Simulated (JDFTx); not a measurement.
# Run report: ZrO2, band-structure run

The run: band-structure run of ZrO2 (3 atoms in the cell). Method and program: Kohn-Sham DFT of a periodic cell, PBE, spin-orbit coupling, PseudoDojo-FR-PBE-0.4-standard, no spin polarisation (JDFTx 1.7.0 (patched build)).

The structure derives from a Materials Project entry.

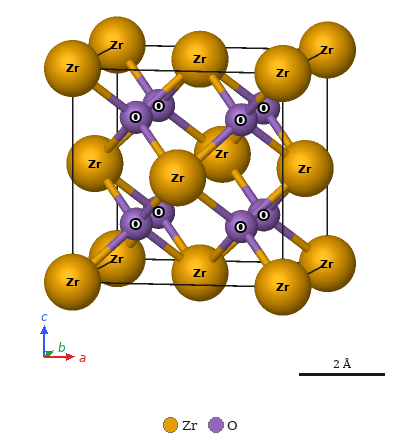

*The structure as given in the input (ball-and-stick view of the cell 4 times as large as that of the calculation, set on its symmetry axes, seen slightly off an axis).*

The input:
```
lattice \
    0.0000000000     4.8094903812     4.8094903812 \
    4.8094903812     0.0000000000     4.8094903812 \
    4.8094903812     4.8094903812     0.0000000000
coords-type Lattice
ion Zr     0.0000000000     0.0000000000     0.0000000000 1
ion O      0.7500000000     0.7500000000     0.7500000000 1
ion O      0.2500000000     0.2500000000     0.2500000000 1

ion-species pseudo/Zr.upf
ion-species pseudo/O.upf
elec-cutoff 42 336
elec-ex-corr gga-PBE
elec-smearing Fermi 0.0018374661
elec-n-bands 37
spintype spin-orbit
electronic-minimize nIterations 30 energyDiffThreshold 1e-06
davidson-band-ratio 1.3
forces-output-coords Cartesian
include path.kpoints
symmetries none
fix-electron-density run.$VAR

dump-name bands.$VAR
dump End Ecomponents EigStats BandEigs Kpoints Forces
```

File path.kpoints:
```
kpoint +0.0000000000 +0.0000000000 +0.0000000000 0.020000000000
kpoint +0.0714285714 +0.0000000000 +0.0714285714 0.020000000000
kpoint +0.1428571429 +0.0000000000 +0.1428571429 0.020000000000
kpoint +0.2142857143 +0.0000000000 +0.2142857143 0.020000000000
kpoint +0.2857142857 +0.0000000000 +0.2857142857 0.020000000000
kpoint +0.3571428571 +0.0000000000 +0.3571428571 0.020000000000
kpoint +0.4285714286 +0.0000000000 +0.4285714286 0.020000000000
kpoint +0.5000000000 +0.0000000000 +0.5000000000 0.020000000000
kpoint +0.5000000000 +0.0833333333 +0.5833333333 0.020000000000
kpoint +0.5000000000 +0.1666666667 +0.6666666667 0.020000000000
kpoint +0.5000000000 +0.2500000000 +0.7500000000 0.020000000000
kpoint +0.4375000000 +0.3125000000 +0.7500000000 0.020000000000
kpoint +0.3750000000 +0.3750000000 +0.7500000000 0.020000000000
kpoint +0.3281250000 +0.3281250000 +0.6562500000 0.020000000000
kpoint +0.2812500000 +0.2812500000 +0.5625000000 0.020000000000
kpoint +0.2343750000 +0.2343750000 +0.4687500000 0.020000000000
kpoint +0.1875000000 +0.1875000000 +0.3750000000 0.020000000000
kpoint +0.1406250000 +0.1406250000 +0.2812500000 0.020000000000
kpoint +0.0937500000 +0.0937500000 +0.1875000000 0.020000000000
kpoint +0.0468750000 +0.0468750000 +0.0937500000 0.020000000000
kpoint +0.0000000000 +0.0000000000 +0.0000000000 0.020000000000
kpoint +0.0833333333 +0.0833333333 +0.0833333333 0.020000000000
kpoint +0.1666666667 +0.1666666667 +0.1666666667 0.020000000000
kpoint +0.2500000000 +0.2500000000 +0.2500000000 0.020000000000
kpoint +0.3333333333 +0.3333333333 +0.3333333333 0.020000000000
kpoint +0.4166666667 +0.4166666667 +0.4166666667 0.020000000000
kpoint +0.5000000000 +0.5000000000 +0.5000000000 0.020000000000
kpoint +0.5250000000 +0.4500000000 +0.5250000000 0.020000000000
kpoint +0.5500000000 +0.4000000000 +0.5500000000 0.020000000000
kpoint +0.5750000000 +0.3500000000 +0.5750000000 0.020000000000
kpoint +0.6000000000 +0.3000000000 +0.6000000000 0.020000000000
kpoint +0.6250000000 +0.2500000000 +0.6250000000 0.020000000000
kpoint +0.5625000000 +0.2500000000 +0.6875000000 0.020000000000
kpoint +0.5000000000 +0.2500000000 +0.7500000000 0.020000000000
kpoint +0.5000000000 +0.2916666667 +0.7083333333 0.020000000000
kpoint +0.5000000000 +0.3333333333 +0.6666666667 0.020000000000
kpoint +0.5000000000 +0.3750000000 +0.6250000000 0.020000000000
kpoint +0.5000000000 +0.4166666667 +0.5833333333 0.020000000000
kpoint +0.5000000000 +0.4583333333 +0.5416666667 0.020000000000
kpoint +0.5000000000 +0.5000000000 +0.5000000000 0.020000000000
kpoint +0.4791666667 +0.4791666667 +0.5416666667 0.020000000000
kpoint +0.4583333333 +0.4583333333 +0.5833333333 0.020000000000
kpoint +0.4375000000 +0.4375000000 +0.6250000000 0.020000000000
kpoint +0.4166666667 +0.4166666667 +0.6666666667 0.020000000000
kpoint +0.3958333333 +0.3958333333 +0.7083333333 0.020000000000
kpoint +0.3750000000 +0.3750000000 +0.7500000000 0.020000000000
kpoint +0.6250000000 +0.2500000000 +0.6250000000 0.020000000000
kpoint +0.5833333333 +0.1666666667 +0.5833333333 0.020000000000
kpoint +0.5416666667 +0.0833333333 +0.5416666667 0.020000000000
kpoint +0.5000000000 +0.0000000000 +0.5000000000 0.020000000000
```

Machine: 1 thread of Arm Neoverse V1, 24 GiB of memory available, shared host.

Launch command:
```bash
jdftx -c 1 -i bands.in -o bands.out
```

What the program printed:
```
*************** JDFTx 1.7.0 (patched build) ***************

Input parsed successfully to the following command list (including defaults):
[... the input with its defaults ...]

---------- Initializing the Grid ----------
R =
[            0      4.80949      4.80949  ]
[      4.80949            0      4.80949  ]
[      4.80949      4.80949            0  ]
unit cell volume = 222.499
G =
[  -0.653207   0.653207   0.653207  ]
[   0.653207  -0.653207   0.653207  ]
[   0.653207   0.653207  -0.653207  ]
Minimum fftbox size, Smin = [  60  60  60  ]
Chosen fftbox size, S = [  60  60  60  ]

---------- Initializing tighter grid for wavefunction operations ----------
R =
[            0      4.80949      4.80949  ]
[      4.80949            0      4.80949  ]
[      4.80949      4.80949            0  ]
unit cell volume = 222.499
G =
[  -0.653207   0.653207   0.653207  ]
[   0.653207  -0.653207   0.653207  ]
[   0.653207   0.653207  -0.653207  ]
Minimum fftbox size, Smin = [  40  40  40  ]
Chosen fftbox size, S = [  40  40  40  ]

---------- Exchange Correlation functional ----------
Initalized PBE GGA exchange.
Initalized PBE GGA correlation.

---------- Setting up pseudopotentials ----------
Width of ionic core gaussian charges (only for fluid interactions / plotting) set to 0

Reading pseudopotential file 'pseudo/Zr.upf':
  'Zr' pseudopotential, 'PBE' functional
  Generated using ONCVPSP code by D. R. Hamann
  12 valence electrons, 6 orbitals, 10 projectors, 1001 radial grid points, with lMax = 2
    4S    l: 0   occupation:  2.0   eigenvalue: -2.002121
    4P    l: 1   occupation:  4.0   eigenvalue: -1.171746
    4P    l: 1   occupation:  2.0   eigenvalue: -1.236923
    4D    l: 2   occupation:  1.2   eigenvalue: -0.130396
    4D    l: 2   occupation:  0.8   eigenvalue: -0.135134
    5S    l: 0   occupation:  2.0   eigenvalue: -0.163131
  Core radius for overlap checks: 1.48 bohrs.

Reading pseudopotential file 'pseudo/O.upf':
  'O' pseudopotential, 'PBE' functional
  Generated using ONCVPSP code by D. R. Hamann
  6 valence electrons, 3 orbitals, 8 projectors, 936 radial grid points, with lMax = 2
    2S    l: 0   occupation:  2.0   eigenvalue: -0.880547
    2P    l: 1   occupation:  2.7   eigenvalue: -0.331401
    2P    l: 1   occupation:  1.3   eigenvalue: -0.332744
  Core radius for overlap checks: 1.39 bohrs.

Initialized 2 species with 3 total atoms.

Folded 50 k-points by 1x1x1 to 50 k-points.

---------- Setting up k-points, bands, fillings ----------
No reducable k-points.
Computing the number of bands and number of electrons
Calculating initial fillings.
nElectrons:  24.000000   nBands: 37   nStates: 50

----- Setting up reduced wavefunction bases (one per k-point) -----
average nbasis = 2887.540 , ideal nbasis = 2892.645

---------- Setting up ewald sum ----------
Optimum gaussian width for ewald sums = 2.041649 bohr.
Real space sum over 1331 unit cells with max indices [  5  5  5  ]
Reciprocal space sum over 3375 terms with max indices [  7  7  7  ]

---------- Allocating electronic variables ----------
Reading n from file 'run.n' ... done
Initializing wave functions:  linear combination of atomic orbitals
Note: number of bands (37) exceeds available atomic orbitals (36)

----------- Band structure minimization -------------
Minimization will be done independently for each quantum number.

---- Minimization of quantum number:     0  [ +0.0000000 +0.0000000 +0.0000000 ]  0.020000000 ----
BandDavidson: Iter:   0  Eband: +0.154303876400984
BandDavidson: Iter:   1  Eband: +0.145394019857140  dEband: -8.909857e-03
BandDavidson: Iter:   2  Eband: +0.144218711290209  dEband: -1.175309e-03
BandDavidson: Iter:   3  Eband: +0.144063716651817  dEband: -1.549946e-04
[... 618 lines of inner loops ...]
BandDavidson: Iter:   7  Eband: +0.147860710300251  dEband: -2.606585e-06
BandDavidson: Iter:   8  Eband: +0.147860069490553  dEband: -6.408097e-07
BandDavidson: Converged (dEband<1.000000e-06)
	FillingsUpdate:  mu: +0.523665260  nElectrons: 24.000000

Dumping 'bands.eigStats' ...
	eMin: -1.317040 at state 20 ( [ +0.000000 +0.000000 +0.000000 ] spin 0 )
	HOMO: +0.449179 at state 49 ( [ +0.500000 +0.000000 +0.500000 ] spin 0 )
	mu  : +0.523665
	LUMO: +0.572937 at state 0 ( [ +0.000000 +0.000000 +0.000000 ] spin 0 )
	eMax: +1.033759 at state 33 ( [ +0.500000 +0.250000 -0.250000 ] spin 0 )
	HOMO-LUMO gap: +0.123758
	Optical gap  : +0.139805 at state 7 ( [ +0.500000 +0.000000 +0.500000 ] spin 0 )
Done!
```

Key numbers:

```csv
quantity,value
outcome,converged
space group (tolerance 0.01 Å),Fm-3m (225)
electrons treated,24
gap on the band path,3.37 eV
wall time,1.8 min
peak memory,0.25 GiB
```
